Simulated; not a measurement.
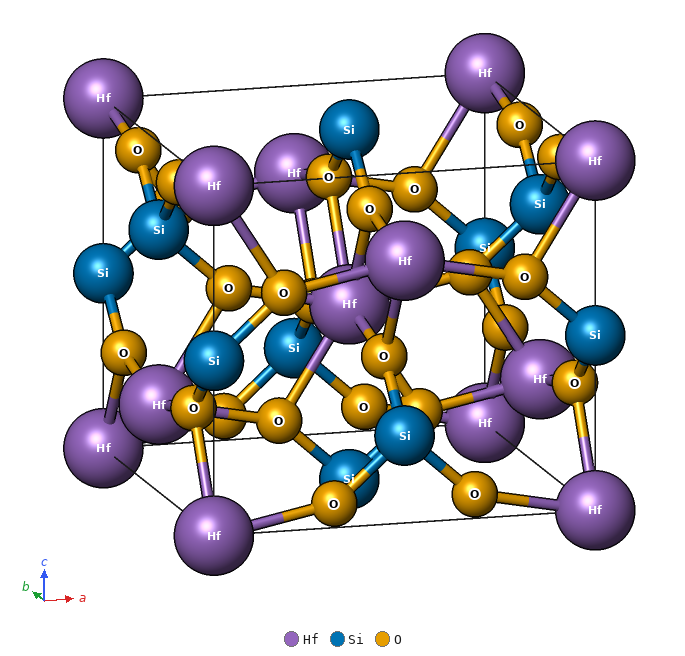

Shown here is a ball-and-stick view of the crystal, taken from a general direction. Atoms at the boundary of the conventional unit cell (the box) are drawn once for each face, edge or corner they touch. Cell: a = 6.645 Å, b = 6.645 Å, c = 6.014 Å, α = 90.00°, β = 90.00°, γ = 90.00°.

The material is HfSiO4. The space group is I4_1/amd (No. 141); the lattice is body-centred tetragonal. The cell has 24 atoms, namely 4 Hf, 4 Si, 16 O. About every Hf there are eight O at about 2.1 to 2.3 Å. Each Si has four O in a distorted tetrahedral arrangement at about 1.6 Å. The coordination shell of O holds two Hf and one Si (about 2.1 to 2.3 Å to Hf, 1.6 Å to Si). Some metal-metal contacts may not be counted. The bonds build a three-dimensional framework.

Provenance: a structure as deposited in the Crystallography Open Database. It was relaxed with DFT PBE, scalar-relativistic, plane waves, PAW.

A run of the PBE cell relaxation behind this (12 atoms in its input) took 93 s on 2 threads of Arm Neoverse V1, with a peak memory of 0.58 GiB. The host was shared, and the program was a development build.
